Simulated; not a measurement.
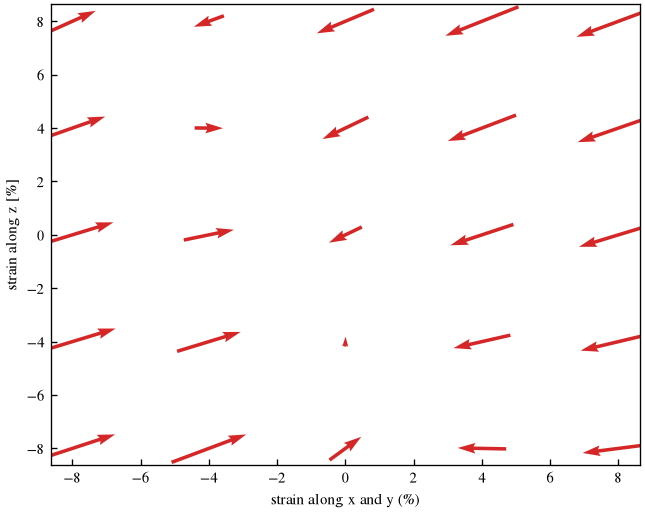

HfH₂ (I4/mmm, No. 139; 3 atoms in the cell). The cell is strained homogeneously, by one strain along x and y and another along z, with fractional coordinates fixed (x along [1 0 0], z along [0 0 1] of the conventional cell). The first coordinate is: strain along x and y; the second: strain along z. The scan uses a 5 × 5 grid. The reference cell is the one listed in the database, not relaxed at this level. All numbers below come from DFT PBEsol, scalar-relativistic, plane waves, PAW. Settings: cutoff 420 eV, k-mesh 20×20×20, gaussian smearing 0.15 eV, no spin polarisation.

In the figure: arrows along the force (downhill), their lengths compressed.

The arrows alone are given. Where is the energy lowest?

The arrows converge at about strain along x and y = 0 %, strain along z = −3 % (read from the interpolated surface).

The energy map of the same scan:

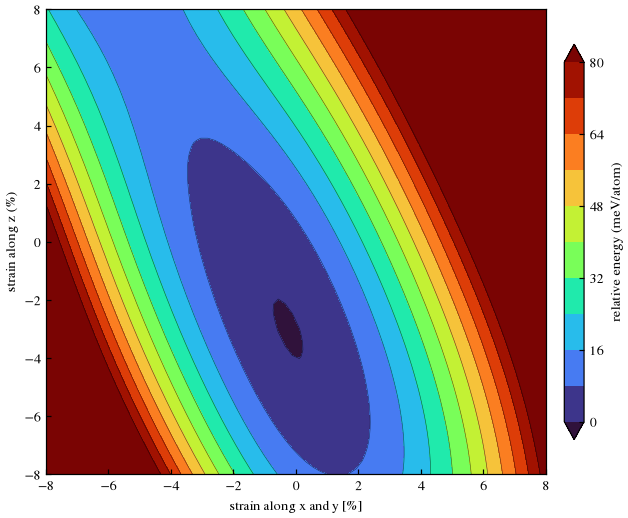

Energies are in meV/atom, from the lowest grid point; between grid points the surface is interpolated.
